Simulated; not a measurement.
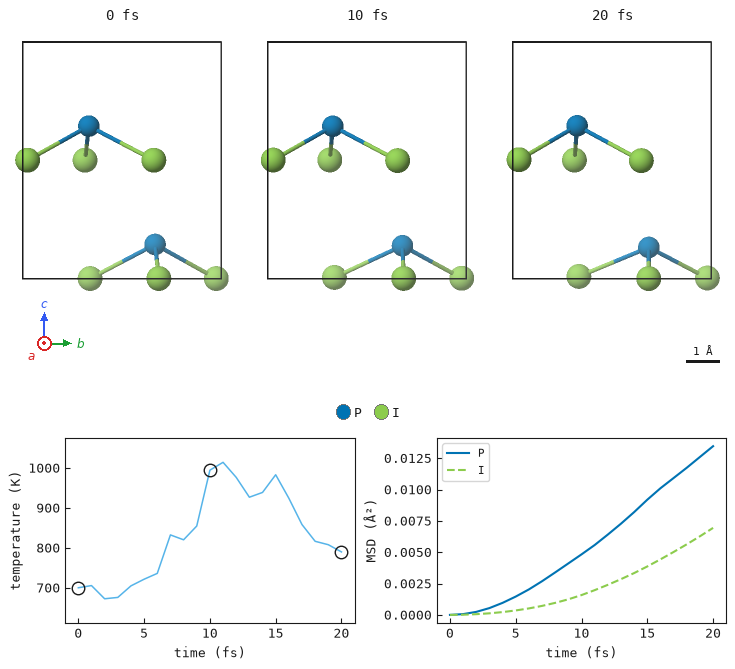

Molecular dynamics of an 8-atom cell of PI$_{3}$ (built on the database structure type), 20 fs long. Frames and the history of the run. Style: ball-and-stick. Shown: the simulation cell, along the a axis.

These are results of DFT, r2SCAN, plane waves, PAW, not measurements. Settings: plane-wave cutoff 500 eV; k-point mesh 3 × 3 × 2; Fermi-Dirac smearing 0.069 eV; Langevin thermostat (NVT); set temperature 800 K; time step 1 fs.

Input file:
```yaml
crystal:
  lattice:
    - [7.0681350806, 0.0, 0.0]
    - [-3.5340675402, 6.1211845372, 0.0]
    - [0.0, 0.0, 7.2887355155]
  atoms:
    - { symbol: P, position: [0.6666666667, 0.3333333333, 0.6445917518] }
    - { symbol: P, position: [0.3333333333, 0.6666666667, 0.1445917518] }
    - { symbol: I, position: [0.339634955, 0.3142767728, 0.5004700794] }
    - { symbol: I, position: [0.660365045, 0.6857232272, 0.0004700794] }
    - { symbol: I, position: [0.3142767728, 0.9746418178, 0.0004700794] }
    - { symbol: I, position: [0.9746418178, 0.660365045, 0.5004700794] }
    - { symbol: I, position: [0.6857232272, 0.0253581822, 0.5004700794] }
    - { symbol: I, position: [0.0253581822, 0.339634955, 0.0004700794] }
kpoints:
  mp_grid: { grid: [3, 3, 2] }
hamiltonian:
  xc: r2scan
scf:
  occupations: { method: fermi_dirac, width: 0.069 }
md:
  ensemble: nvt_langevin
  temperature: 800
  timestep: 1.0
  n_steps: 20
  initial_velocities: maxwell_boltzmann
  seed: 1918
```

Launched with:
```bash
dft run input.yaml --threads 4 --pin off --max-ram 4608MiB --backend cpu --events-out ev --progress --plain --runs-dir out
```

Describe the run.

In the second half of the run the atoms are, in the root-mean-square, this far from where they began (common drift taken out): P 0.10 Å, I 0.06 Å. The heavy atoms stay within a fraction of a molecule's size of their starting places; so short a run doesn't tell a liquid from a solid. The mean temperature in the second half is 912 K (standard deviation 77 K). The potential energy in the second half lies on average 10.9 meV per atom above the first frame.

Cost: 5.7 min on 4 threads of Arm Neoverse N1, on a shared host, peak memory 1.6 GiB.
